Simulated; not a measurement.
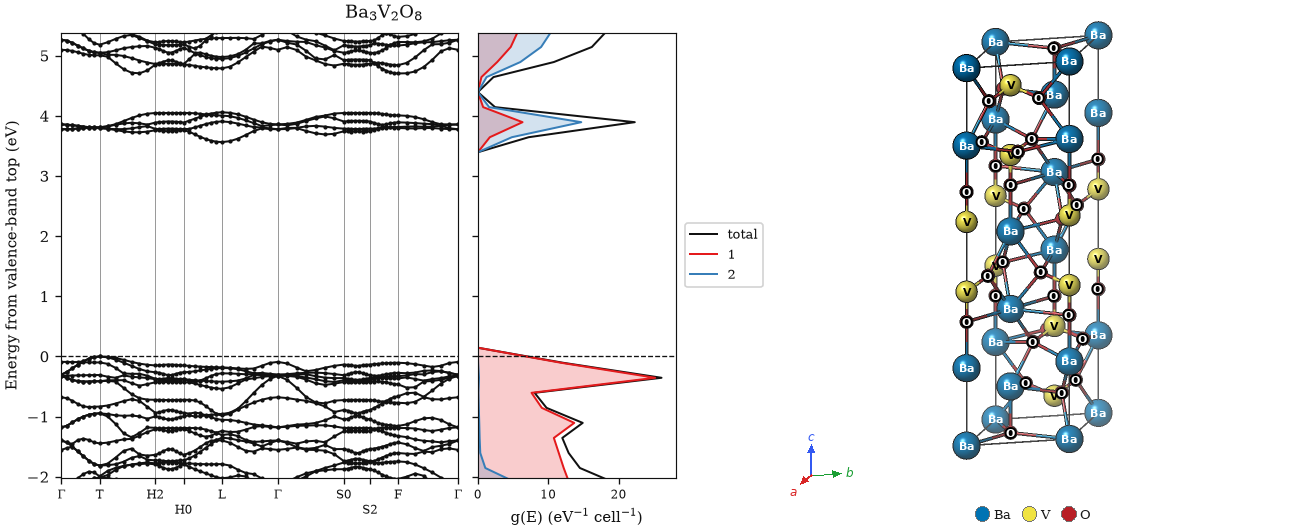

Band structure and density of states, beside the structure. Energies are counted from the top of the valence band. The path runs straight from each named point to the next. The partial curves are projected on Löwdin-orthogonalised atomic shells.

Calculation on Ba$_{3}$V$_{2}$O$_{8}$, space group R-3m, 13 atoms in the cell.

Level of theory: DFT with PBE, PAW plane waves, no spin polarisation, 6×6×6 k mesh, 420 eV cutoff, Fermi-Dirac smearing of 0.1 eV.

Assign each number in the legend. The candidates: O 2p, V 3d.

1 is O 2p; 2 is V 3d.

Metal, semiconductor or insulator, and what is the gap?

The material is gapped. The gap along this path is 3.56 eV and indirect, from the valence-band top at T to the conduction-band bottom at L; the smallest direct gap is 3.75 eV, at L.

The atoms aren't at rest in this cell (largest force 0.8 eV/Å), so the relaxed material can differ.

The run behind this (13 atoms in its input) took 61 s of wall time on one thread of Arm Neoverse V2, with a peak memory of 0.82 GiB. The host was shared, so the time is rough. The program was a development build.
